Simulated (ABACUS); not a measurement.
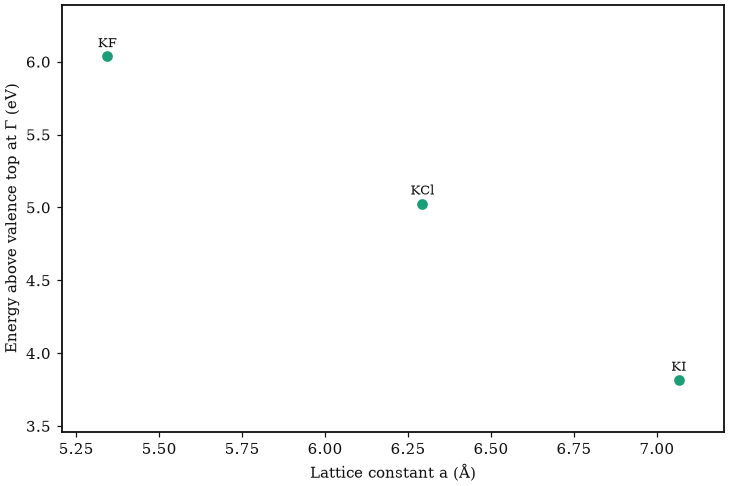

Lowest conduction level at Γ, counted from the valence-band top at Γ, for three rocksalt crystals against the lattice constant, each in its database cell. All by ABACUS with PBEsol, without spin-orbit coupling, no moments; potentials: GBRV ultrasoft 1.5 PBEsol (KF and KCl); PseudoDojo NC SR 0.5 PBE stringent (KI).

Question: How does the value at Γ change from F to I?

Answer: KF 6.04, KCl 5.03 and KI 3.82 eV: it falls at each step to the heavier element.

```csv
compound,a (Å),k mesh,Γ (eV)
KF,5.344,7×7×7,6.04
KCl,6.293,6×6×6,5.03
KI,7.066,6×6×6,3.82
```

LDA, GGA and most meta-GGA functionals understate gaps. KI: the potentials were made for another functional. KI: spin-orbit coupling is left out, which matters for I. The cells aren't all at rest for this functional, so they lie at different pressures.

Timing: 3 timed runs behind this (PBEsol band structure; inputs of 2 atoms) took 14 to 18 s of wall time each, on 4 MPI ranks of various AMD EPYC and Intel Xeon processors. Launch command of the longest: `OMP_NUM_THREADS=1 mpirun -np 4 abacus > log`. The hosts were shared with other jobs.
